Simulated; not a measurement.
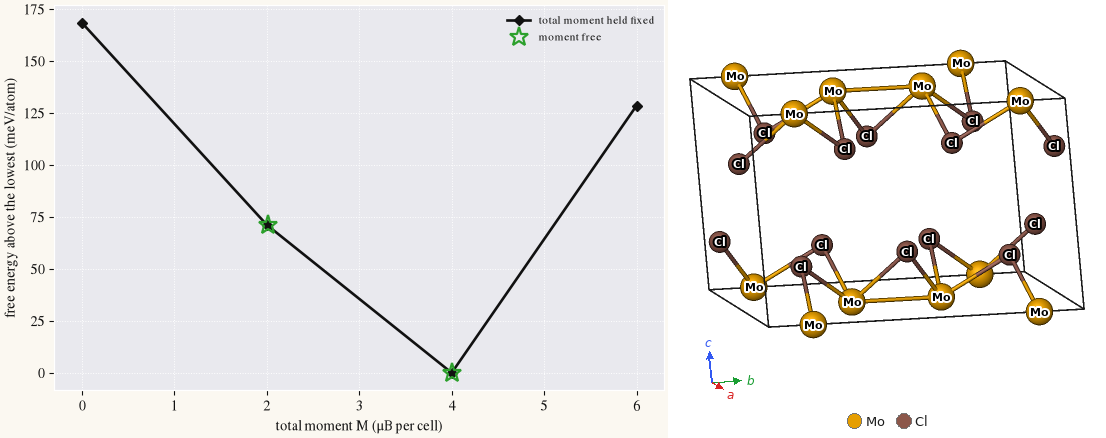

Beside the plot: the structure in its conventional cell.

Fixed-spin-moment scan.
System: MoCl₃ (C2/m, 8 atoms in the cell).
Method: DFT, PBE+U, PAW, plane waves, scalar-relativistic; cutoff 420 eV, 5×5×4 k-mesh, Fermi–Dirac smearing of 0.05 eV, collinear spins, U = 2 eV on Mo d.

> Which total moment is preferred in this cell?

Among the held moments the energy is lowest at M = 4 μB. The best free run ends at M = 4.0 μB, at or below every held value. Antiparallel orders weren't tried, and these are the states found from these starts; lower ones may exist.

> How far does the point at M = 0 lie above the minimum?

About 170 meV/atom. That run is non-magnetic, so this is the energy of forming the moments, not the difference to an antiparallel order, which the scan doesn't reach.

Run times: 6 timed runs behind this (inputs of 8 atoms) needed 7.5 to 18 s of wall time each (median 12 s), on 2 threads (processor not recorded). The program was a development build.
